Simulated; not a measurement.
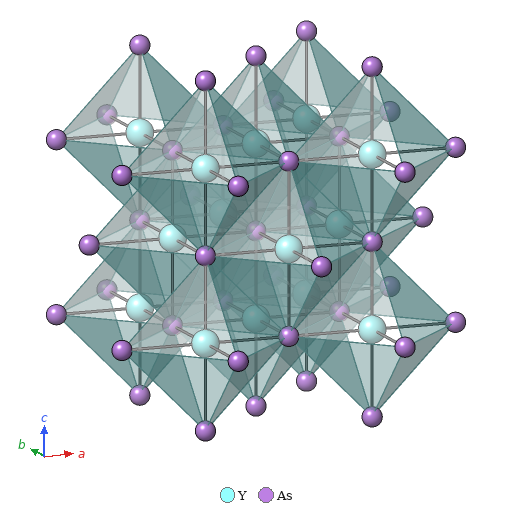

System: YAs, space group Fm-3m (No. 225). The picture shows the conventional cell.

Structure:
```
Y As
1.0
     0.00000    2.89300    2.89300
     2.89300    0.00000    2.89300
     2.89300    2.89300    0.00000
Y As
1 1
Cartesian
  0.0000 0.0000 0.0000
  2.8930 2.8930 2.8930
```

Calculation: periodic Kohn-Sham DFT of a crystal at fixed atoms, scaled to the stated factor times the given cell; pressure positive in compression. Level: PBEsol.

method frozen-core PAW; relativity scalar; k mesh 12×12×12; occupations Fermi–Dirac; smearing width 0.05 eV; wave cutoff 420 eV; PAW set soft_2.

V(given) is 24.21 Å³/atom.

Predict the pressure against V/V(given). The V/V(given) takes the values 0.94, 0.98, 1.00, 1.01, 1.04.

The pressure falls from 3.790 GPa at V/V(given) 0.94 to −4.321 GPa at 1.04, and changes sign near 0.98. The volume at zero pressure from a fit of the pressures is 23.7 Å³/atom. The bulk modulus from that fit is 82.9 GPa.

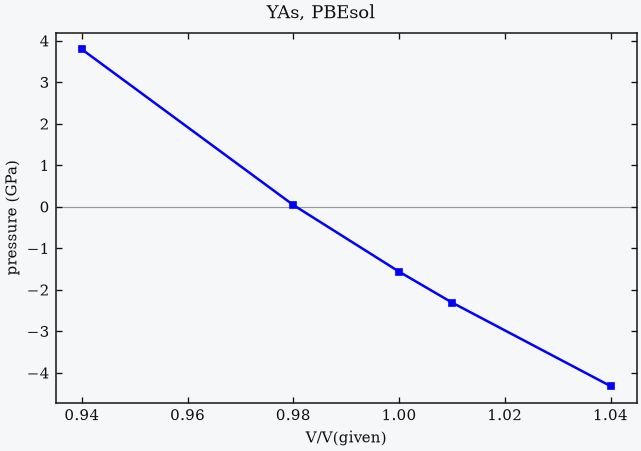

Limits of the calculation: PAW files made with PBE.

Timing: 5 timed runs behind this (inputs of 2 atoms) took 4.9 to 15 s of wall time each (median 5.9 s), on one thread of Arm Neoverse V1. Launch command: `dft run input.yaml --threads 1 --pin off --max-ram 3072MiB --backend cpu --events-out ev --progress --plain --runs-dir out`. The hosts were shared, and the program was a development build.
